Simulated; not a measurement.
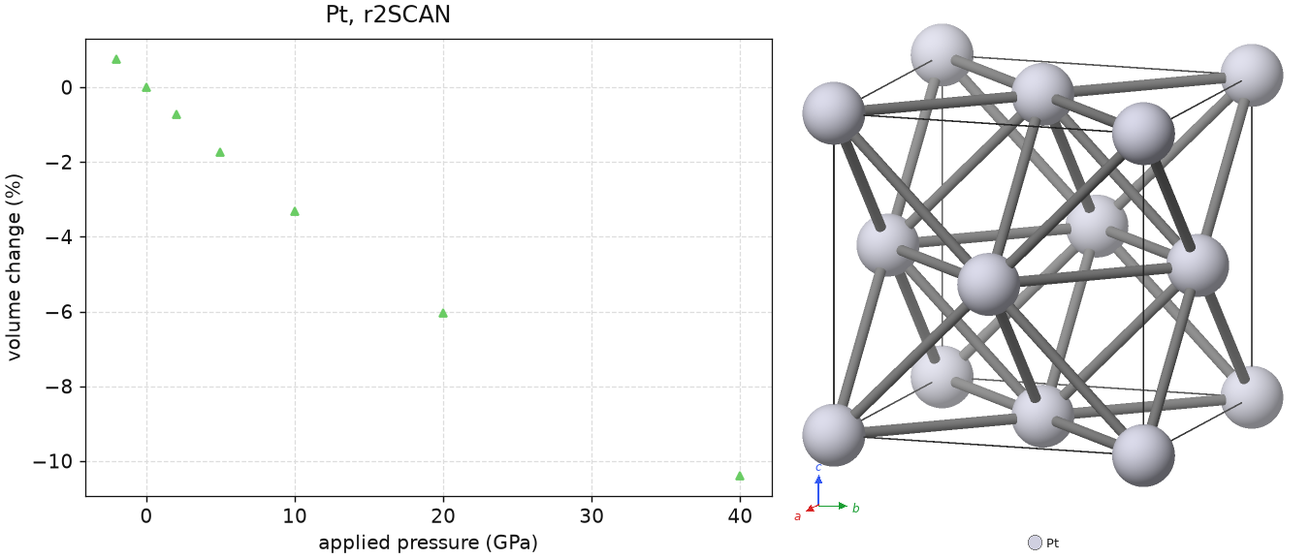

The plot gives the computed volume change against applied pressure for Pt, space group Fm-3m (No. 225). The conventional cell is drawn beside the plot.

Structure:
```yaml
crystal:
  lattice:
    - [0.00000, 1.97010, 1.97010]
    - [1.97010, 0.00000, 1.97010]
    - [1.97010, 1.97010, 0.00000]
  atoms:
    - { symbol: Pt, position: [0.00000, 0.00000, 0.00000] }
```

How it was computed, with an electronic-structure code: volume, enthalpy and cell of a crystal along a series of hydrostatic pressures at zero temperature, keeping its symmetry; changes are against the given cell; the k mesh follows the cell and the gap; plane waves with PAW datasets, Γ-centred k mesh; energies extrapolated to zero smearing. Level: r2SCAN, no spin polarisation.

- wave cutoff: 500 eV
- occupations: Gaussian
- k mesh at zero pressure: 18×18×18
- smearing width at zero pressure: 0.1 eV

From this curve and the settings, what does the calculation give for the change of a and enthalpy change at the same points?

The change of a falls from 0.25 % at applied pressure −2 GPa to −3.59 % at 40 GPa. The enthalpy change rises from −0.19 eV/atom at applied pressure −2 GPa to 3.60 eV/atom at 40 GPa.

| applied pressure (GPa) | change of a (%) | enthalpy change (eV/atom) |
| --- | --- | --- |
| −2 | 0.25 | −0.19 |
| 0 | 0.00 | 0.00 |
| 2 | −0.24 | 0.19 |
| 5 | −0.58 | 0.47 |
| 10 | −1.12 | 0.94 |
| 20 | −2.05 | 1.85 |
| 40 | −3.59 | 3.60 |

Timing: 7 timed runs behind this needed 5.9 to 14 s of wall time each (median 7.5 s), on 1 to 2 threads of AMD EPYC 9R45 (Zen 5) or Intel Xeon Platinum 8488C (Sapphire Rapids). Among them: r2SCAN cell relaxation, 14 s on 2 threads. Launch command of the longest: `dft run input.yaml --threads 2 --pin off --max-ram 5120MiB --backend cpu --events-out ev --progress --plain --runs-dir out`. The hosts were shared with other jobs. The program was a development build.
